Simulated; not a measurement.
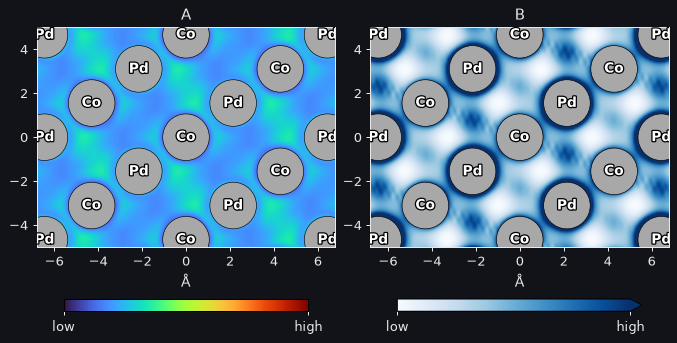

CoPd: 2 fields on the (110) plane of the conventional cell, with unlabelled colour scales. Grey discs cover the atomic cores.

Space group R-3m; a cell that goes back to a database of computed crystals (as listed there, or changed since), not necessarily the ambient phase; computed pressure about −13 GPa in this cell; computed without spin polarisation.

The calculation used an electronic-structure code, DFT r2SCAN, scalar-relativistic, plane waves, PAW.

Which field does each panel show? The fields are: electron localisation function and valence pseudo-density.

Panel A: electron localisation function. Panel B: valence pseudo-density. From the grid: Co–Pd (2.65 Å): ρ is about 0.31 e/Å³ halfway; the ELF is about 0.25 at the midpoint (no localised pair shows between them).

Timing: the r2SCAN single point behind this (2 atoms in its input) took 49 s of wall time on one thread of Intel Xeon at 2.8 GHz (Skylake/Cascade Lake), with a peak memory of 0.71 GiB. The host was shared with other jobs. The program was a development build.
